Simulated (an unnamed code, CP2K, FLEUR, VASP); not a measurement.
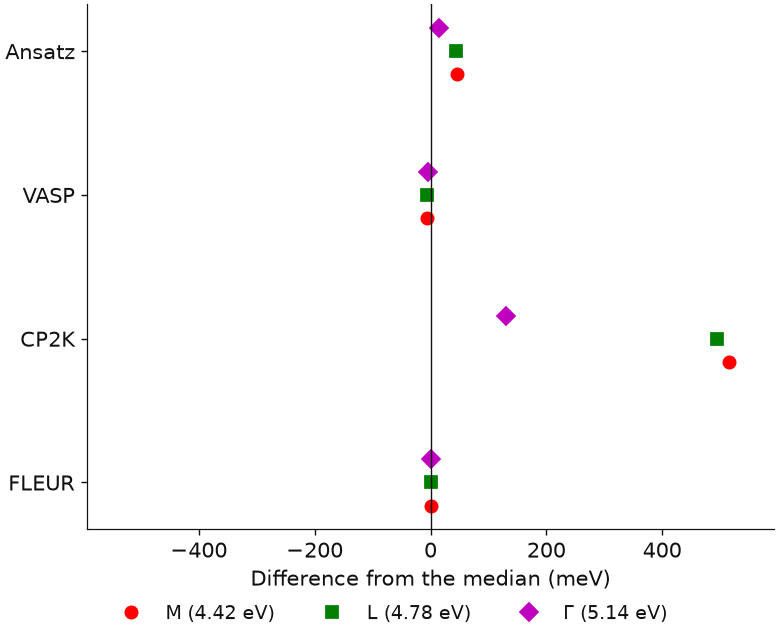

Lowest conduction level at each named k point, counted from the valence-band top at Γ, for C, space group P6_3/mmc (No. 194), 8 atoms in the cell; a = 2.522 Å, c = 8.237 Å (hexagonal axes). Four programs ran LDA (no spin polarisation, no spin-orbit coupling) on the same cell and 12×12×4 k mesh. The plot shows each result less the median of the plane-wave and all-electron runs, which the legend gives. The cell is at −10 GPa in the unnamed code.

What spread should one expect between these programs?

The plane-wave and all-electron programs (unnamed code, FLEUR and VASP) agree within 53 meV at these points. CP2K departs by up to +515 meV (at M).

```csv
program,kind,valence electrons,M (eV),L (eV),Γ (eV)
FLEUR,all-electron,–,4.421,4.776,5.139
CP2K,local basis,32,4.936,5.270,5.269
VASP,plane waves,32,4.415,4.770,5.134
unnamed code,plane waves,32,4.467,4.820,5.154
```

Settings. all-electron, Fermi-Dirac smearing of 0.05 eV (FLEUR MaX-R8.1 (later development tree)). GTH_POTENTIALS C GTH-PADE-q4; TZVP-MOLOPT-PBE-GTH basis, Fermi-Dirac smearing of 0.05 eV (CP2K 2026.2). VASP PAW LDA potentials, release 64 (C), 520 eV cutoff, Gaussian smearing of 0.02 eV (VASP). PseudoDojo standard (LDA files), 1116 eV cutoff, Fermi-Dirac smearing of 0.05 eV (unnamed code).

LDA, GGA and most meta-GGA functionals understate gaps. This is a hexagonal form of diamond, not graphite. CP2K: the basis of atomic orbitals isn't converged, which shifts gaps and empty levels.

How long it took:

|  | unnamed code | FLEUR | VASP | CP2K |
| --- | --- | --- | --- | --- |
| wall time | 18 s | – | – | – |
| run on | 2 threads | 1 thread | 4 cores (one MPI rank each) | 1 thread |
| processor | Arm Neoverse V1 | Arm Neoverse V2 | Intel Xeon Platinum 8488C (Sapphire Rapids) | Arm Neoverse V2 |
| launch command | `dft run input.yaml --threads 2 --pin off --max-ram 5120MiB --backend cpu --events-out ev --progress --plain --runs-dir out` | `inpgen -f crystal.txt -profile fastHighL; fleur_MPI; fleur_MPI (bands)` | `mpirun -np 4 vasp_std > vasp.out` | `OMP_NUM_THREADS=1 cp2k.psmp -i c_bands.inp -o c_bands.out` |

Each run was timed once on a shared host, so it is rough. A run may also have computed things that aren't shown. The unnamed code was a development build.
